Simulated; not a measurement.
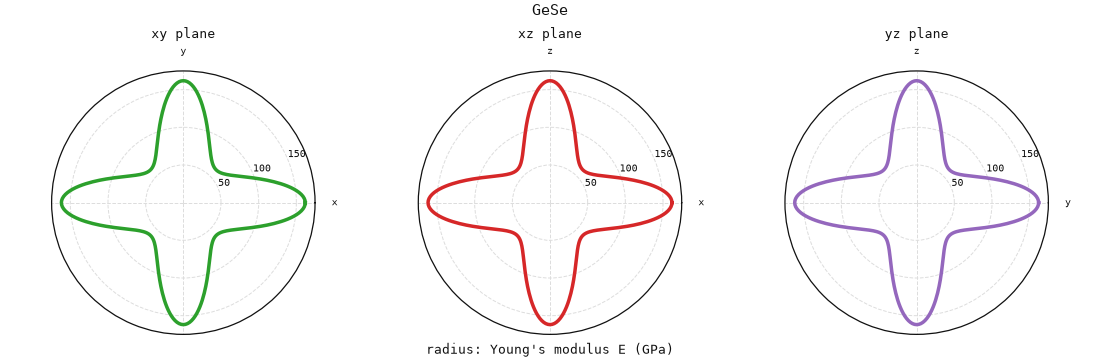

Plotted: Young's modulus as a function of direction in the xy, xz and yz planes for GeSe, space group Fm-3m (No. 225).

Structure:
```xyz
2
Lattice="0.0000 2.8085 2.8085 2.8085 0.0000 2.8085 2.8085 2.8085 0.0000" Properties=species:S:1:pos:R:3 pbc="T T T"
Se    2.8085    2.8085    2.8085
Ge    0.0000    0.0000    0.0000
```

Computed with an electronic-structure code: plane-wave DFT, no spin polarisation; elastic constants in Voigt order on the axes of the given cell. Level: PBE.

| setting | value |
| --- | --- |
| k mesh | 6×6×6 |
| occupations | Fermi–Dirac |
| smearing width | 0.05 eV |
| potentials | built-in PAW |
| wave cutoff | 420 eV |
| density cutoff | 1680 eV |
| program settings | xc grid level 2, xc grid task forces |

This calculation gives: bulk modulus 62.8 GPa, shear modulus 34.1 GPa, least Young's modulus over all directions 51.0 GPa and largest 161.9 GPa.

Now Ge is replaced by Mg on all its sites, which gives MgSe in the same structure (cell of 20.25 Å³/atom against 22.15). The second calculation uses occupations fixed. How do these quantities change?

The bulk modulus rises from 62.8 to 69.1 GPa (+10 %), the shear modulus rises from 34.1 to 45.4 GPa (+33 %), the least Young's modulus over all directions rises from 51.0 to 109.1 GPa (+114 %) and the largest falls from 161.9 to 115.8 GPa (−28 %).

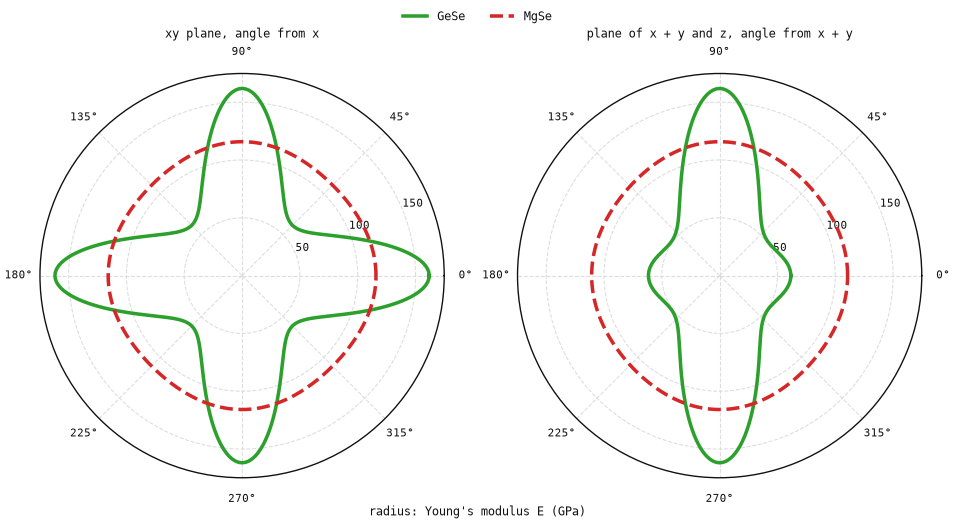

The two results together.

Timing: of two timed runs behind this (PBE elastic-constant; inputs of 2 atoms), the shorter needed 4 s of wall time and the longer 4.3 s, on 2 threads of Arm Neoverse V1 or Arm Neoverse V2. Launch command: `dft run input.yaml --threads 2 --pin off --max-ram 5632MiB --backend cpu --events-out ev --progress --plain --runs-dir out`. The hosts were shared, and the program was a development build.
